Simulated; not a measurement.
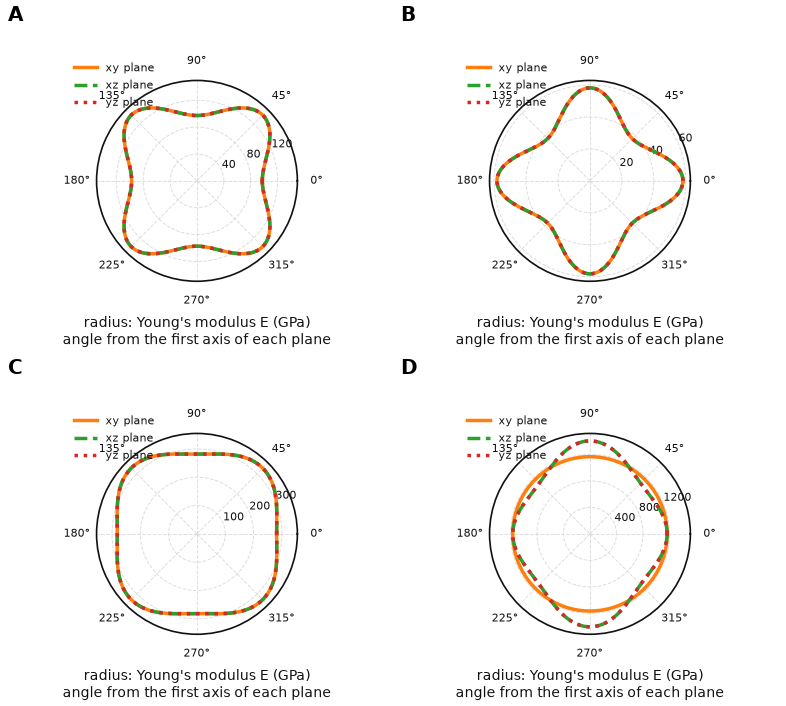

Each panel shows the Young's modulus as a function of direction in the xy, xz and yz planes for one of these solids: C, P6_3/mmc (No. 194), 5.7 Å³/atom; GaP, F-43m (No. 216), 20.2 Å³/atom; MgO, Fm-3m (No. 225), 9.2 Å³/atom; NaCl, Fm-3m (No. 225), 21.8 Å³/atom.

Method: all-electron LAPW DFT, no spin polarisation; elastic constants in Voigt order on the axes of the given cell. Level: PBE.

Match the panels to the solids.

Answer. A is GaP (E along x, y, z: 97.3, 97.3, 97.3 GPa); B is NaCl (E along x, y, z: 58.2, 58.2, 58.2 GPa); C is MgO (E along x, y, z: 281, 281, 281 GPa); D is C (E along x, y, z: 1170, 1170, 1400 GPa).

For C, limits of the calculation: cell stressed by over 3 GPa.

For MgO, limits of the calculation: cell stressed by over 3 GPa.

Time and hardware: 4 timed runs behind this (PBE elastic-constant; inputs of 2 to 4 atoms) took 17 s to 2.5 min of wall time each, on 1 to 2 threads of various Arm Neoverse and Intel Xeon processors. The hosts were shared, and the program was a development build.
